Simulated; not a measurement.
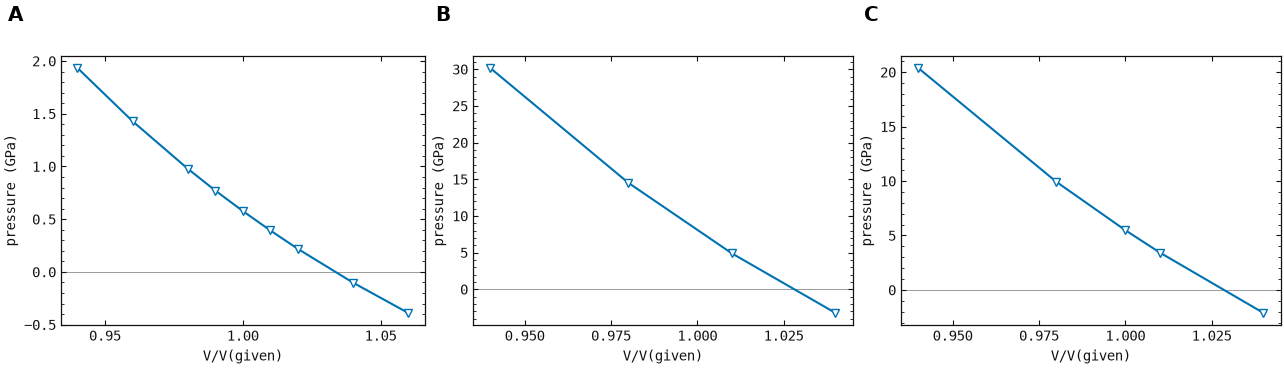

Each panel shows the pressure against V/V(given) for one of these solids: IrO₂, P4_2/mnm (No. 136), 10.6 Å³/atom; KCl, Fm-3m (No. 225), 31.4 Å³/atom; KTaO₃, Pm-3m (No. 221), 12.7 Å³/atom.

Computed with an electronic-structure code: periodic Kohn-Sham DFT of a crystal at fixed atoms, scaled to the stated factor times the given cell; pressure positive in compression, energy less spherical unpolarised free atoms. Level: PBE.

Question: Which panel belongs to which solid?

Answer: A is KCl (pressure from −0.389 GPa to 1.934 GPa); B is IrO₂ (pressure from −3.2 GPa to 30.2 GPa); C is KTaO₃ (pressure from −2.1 GPa to 20.4 GPa).

For IrO₂, limits of the calculation: field gradient without spin-orbit coupling on heavy atoms; no gap: field gradients move with the k mesh; no spin-orbit coupling on heavy atoms; the atomic fractions, and in a volume scan the shape, are frozen while scaling, which makes layered, chain and framework solids too stiff.

For KTaO₃, limits of the calculation: field gradient without spin-orbit coupling on heavy atoms; no spin-orbit coupling on heavy atoms.

Run times: 18 timed runs behind this (inputs of 2 to 6 atoms) took 2 to 75 s of wall time each (median 6.1 s), on 1 to 2 threads of Arm Neoverse V1 or Intel Xeon Platinum 8488C (Sapphire Rapids). The hosts were shared, so the times are rough. The program was a development build.
